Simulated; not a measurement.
## Electronic structure of LaTaO$_{4}$ in real space

Input file:

```
crystal:
  lattice:
    - [1.98464055, -7.4909768161, 0.0]
    - [1.98464055, 7.4909768161, 0.0]
    - [0.0, 0.0, 5.6689703474]
  atoms:
    - { symbol: La, position: [0.8245551381, 0.1754448619, 0.8299129186] }
    - { symbol: La, position: [0.1754448619, 0.8245551381, 0.3299129186] }
    - { symbol: Ta, position: [0.584547039, 0.415452961, 0.7811305242] }
    - { symbol: Ta, position: [0.415452961, 0.584547039, 0.2811305242] }
    - { symbol: O, position: [0.6983305926, 0.3016694074, 0.5716916563] }
    - { symbol: O, position: [0.3016694074, 0.6983305926, 0.0716916563] }
    - { symbol: O, position: [0.6634403983, 0.3365596017, 0.0479027097] }
    - { symbol: O, position: [0.3365596017, 0.6634403983, 0.5479027097] }
    - { symbol: O, position: [0.0884529665, 0.9115470335, 0.7455194325] }
    - { symbol: O, position: [0.9115470335, 0.0884529665, 0.2455194325] }
    - { symbol: O, position: [0.5283876717, 0.4716123283, 0.4418427788] }
    - { symbol: O, position: [0.4716123283, 0.5283876717, 0.9418427788] }
basis:
  ecutwfc: 500
kpoints:
  mp_grid: { grid: [6, 6, 4] }
  band_path:
    path:
      - [[0.0, 0.0, 0.0], [-0.5, 0.5, 0.0], [-0.26754797, 0.73245203, 0.0]]
      - [[0.26754797, 0.26754797, 0.0], [0.0, 0.0, 0.0], [0.0, 0.0, 0.5], [0.26754797, 0.26754797, 0.5]]
      - [[-0.26754797, 0.73245203, 0.5], [-0.5, 0.5, 0.5], [-0.5, 0.5, 0.0]]
      - [[0.0, 0.0, 0.0], [0.0, 0.5, 0.0], [0.0, 0.5, 0.5], [0.0, 0.0, 0.5], [-0.5, 0.5, 0.5]]
    npoints: 10
hamiltonian:
  xc: r2scan
scf:
  occupations: { method: gaussian, width: 0.02 }
  n_extra_bands: 30
output:
  forces: true
  stress: true
  eigenvalues: true
  populations: true
  dos: { projected: true, de: 0.02, nscf_kmesh: { grid: [9, 9, 6] } }
  bader: false
  write_density: true
  write_potential: true
  elf: true
  volumetric_format: npy
```

Run with:

```sh
dft run input.yaml --threads 1 --pin off --max-ram 2560MiB --backend cpu --events-out ev --progress --plain --runs-dir out
```

Below, planes, directions and counts refer to the conventional cell (a = 3.97 Å, b = 14.98 Å, c = 5.67 Å, α = 90.00°, β = 90.00°, γ = 90.00°).

Space group Cmc2₁; a structure taken from a database or generated by program, which may or may not match a known phase; not relaxed (largest force 0.4 eV/Å); computed pressure about −4 GPa in this cell.

All numbers below come from an electronic-structure code, DFT r2SCAN, scalar-relativistic, plane waves, PAW.

Core electrons are frozen (PAW), and the valence fields are smoothed inside the atomic spheres.

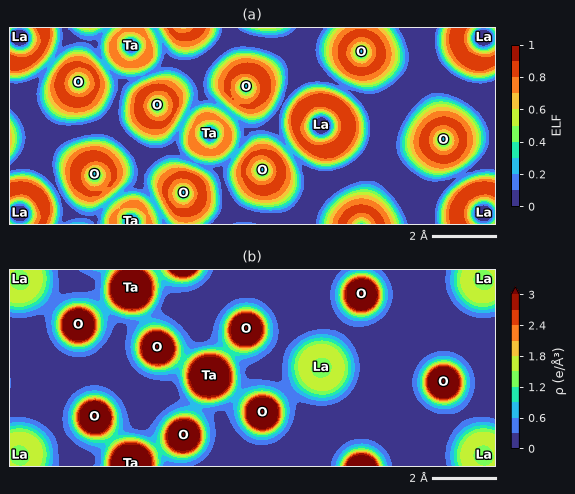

Figure 1. (a) electron localisation function; (b) valence pseudo-density on the (100) plane of the conventional cell.

Question: Describe what can be read from this map.

Answer:
- The section cuts through La, Ta and O sites.
- Ta–O (1.92 Å): ρ at the midpoint is about 1.1 e/Å³; the ELF peaks at about 0.80 in the valence shell of O, 0.6 Å from its nucleus, and drops to about 0.25 between the two atoms: no shared electron pair shows on this line.
- La–O (2.39 Å): ρ is about 0.48 e/Å³ halfway; the ELF peaks at about 0.85 in the valence shell of O, 0.6 Å from its nucleus, and drops to about 0.20 between the two atoms: an ionic contact with no shared pair.
- Ta–O (2.08 Å): the density is about 0.72 e/Å³ at the midpoint; the ELF peaks at about 0.80 in the valence shell of O, 0.6 Å from its nucleus, and drops to about 0.20 between the two atoms: no shared electron pair shows on this line.
- La–O (2.69 Å): ρ at the midpoint is about 0.25 e/Å³; the ELF is about 0.15 at the midpoint; an ionic contact with no shared pair.
- Between the atoms the lowest density in this plane is 0.01 e/Å³.
- The features right at La and Ta lie inside the PAW spheres, where the map follows smoothed inner orbitals and isn't to be read closely.

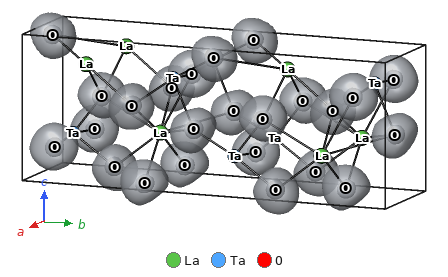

Figure 2. Isosurface of the electron localisation function at 0.7 (grey), seen slightly off an axis. Only the valence region is drawn (cores and ρ < 0.01 e/Å³ removed). Sticks mark near contacts.

Question: Identify the bonds, lone pairs and shells in this picture.

Answer: At this value the surface marks out 16 regions wrapped around O (the valence shell of each), counted in one cell of 24 atoms. Any copies at cell faces, edges or corners count once.

Question: Does the calculation give a band gap?

Answer: It is gapped, with a Kohn–Sham gap of 3.9 eV at the computed k-points (the band edges may lie off the mesh, which would make the gap smaller).

Timing: the r2SCAN single point behind this (12 atoms in its input) needed 11 min (wall time) on one thread of Arm Neoverse V1, with a peak memory of 1.7 GiB. The host was shared, so the time is rough. The program was a development build.
